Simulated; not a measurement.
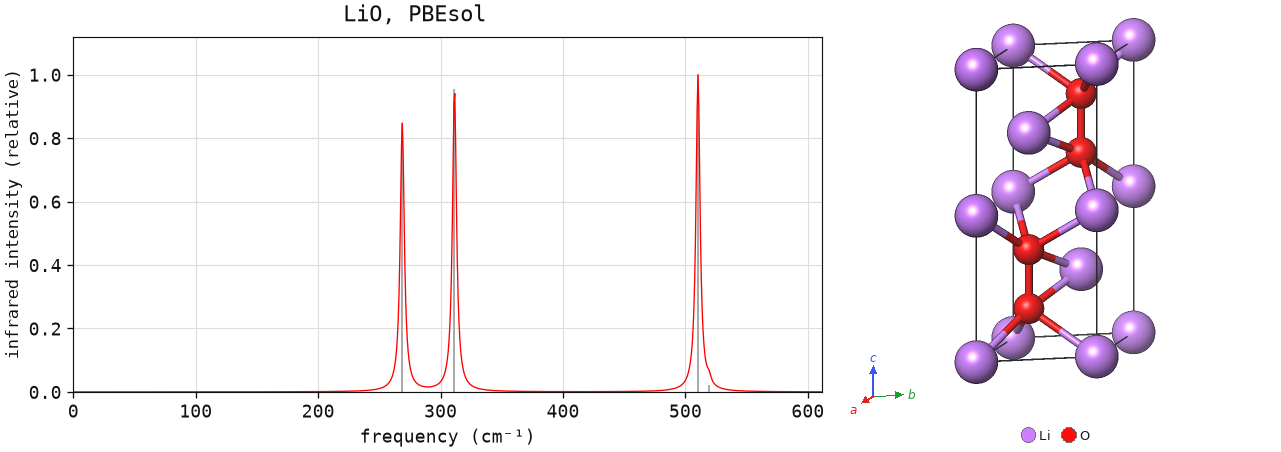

Method: perturbation theory at the zone centre of a relaxed insulator, optical modes (intensities summed over a level), dielectric tensors and Born charges, a negative frequency is imaginary, spin-unpolarised plane waves. Level: PBEsol.

```json
{"setting": "periodic directions", "value": "3"}
{"setting": "potentials", "value": "PAW"}
{"setting": "wave cutoff", "value": "420 eV"}
{"setting": "k mesh", "value": "9×9×4"}
```

Starting cell:
```
CELL_PARAMETERS angstrom
3.12326 0.00000 0.00000
-1.56163 2.70483 0.00000
0.00000 0.00000 7.56520
ATOMIC_POSITIONS crystal
Li 0.00000 0.00000 0.00000
Li 0.00000 0.00000 0.50000
Li 0.33333 0.66667 0.25000
Li 0.66667 0.33333 0.75000
O 0.33333 0.66667 0.64933
O 0.66667 0.33333 0.14933
O 0.66667 0.33333 0.35067
O 0.33333 0.66667 0.85067
```

**Figure.** Infrared spectrum of the zone-centre phonons for LiO, space group P6_3/mmc (No. 194). Lines are broadened by Lorentzians of 4 cm⁻¹ full width; the spectrum is scaled to its strongest line. These are zero-field (TO) frequencies; inactive modes don't show. The conventional cell is drawn beside the plot.

The strongest infrared line is at 510.2 cm⁻¹, followed by 311.3 (95 % of it) and 268.7 (85 % of it).

Time and hardware: the PBEsol phonon run behind this needed 50 s (wall time) on 4 threads of Intel Xeon Platinum 8488C (Sapphire Rapids), with a peak memory of 1 GiB. Launch command: `dft run input.yaml --threads 4 --pin off --max-ram 7372MiB --backend cpu --events-out ev --progress --plain --runs-dir out`. The host was shared, and the program was a development build.
